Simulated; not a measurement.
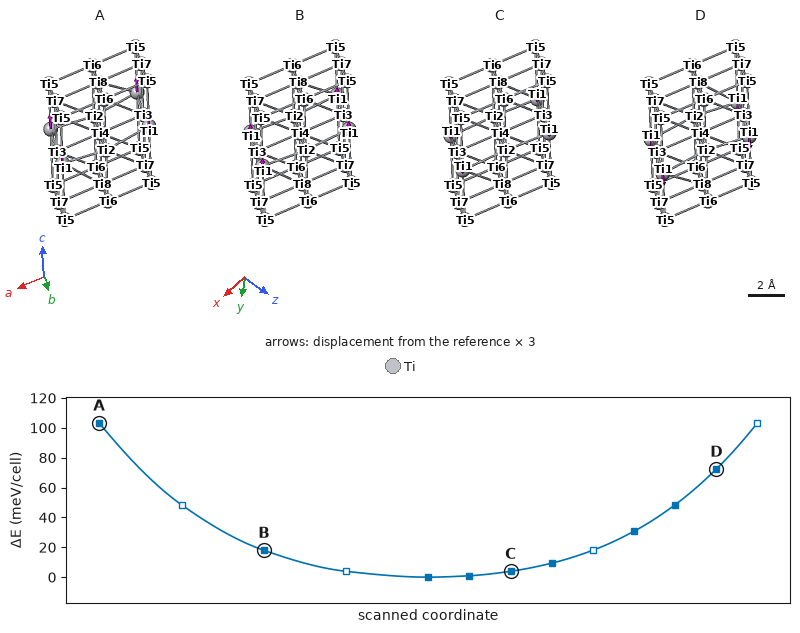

A scan of crystalline Ti (Im-3m) along one coordinate. Hollow markers are points alike by symmetry, not computed again. A ball-and-stick model of the cell of the calculation, seen from a free direction. Purple arrows: displacements from the reference.

Method: DFT r2SCAN, scalar-relativistic, plane waves, PAW. Set-up: plane-wave cutoff 500 eV; k-point mesh 10 × 10 × 10; occupations gaussian; smearing width 0.15 eV; no spin polarisation. Energies (free energies at the smearing named) are counted from the cell as listed in its source, which wasn't relaxed.

### What is being scanned?

Ti1 (one in each cell of 8 atoms) is moved along Cartesian [1 1 1], all else fixed. In the frames the displacement is −0.30 Å (A), −0.15 Å (B), 0.075 Å (C), 0.2625 Å (D). Of the computed points the lowest is at the displacement 0.00 Å, 0.0 meV/cell. The end points stand at 103.2 meV/cell (−0.30 Å) and 103.2 meV/cell (0.30 Å). A fit over the points gives a curvature at zero of about 1.4 eV/Å². The well is symmetric. At the highest point the shortest interatomic distance is 2.54 Å, against 2.84 Å in the reference. The distortion takes the space group from Im-3m to R3m.

Time and hardware: 9 of the runs behind this (r2SCAN single point; inputs of 8 atoms) took 13 to 54 s of wall time each (median 44 s), on 2 threads of Intel Xeon 6975P-C (Granite Rapids). Launch command: `dft run input.yaml --threads 2 --pin off --max-ram 5120MiB --backend cpu --events-out ev --progress --plain --runs-dir out`. The hosts were shared, and the program was a development build.
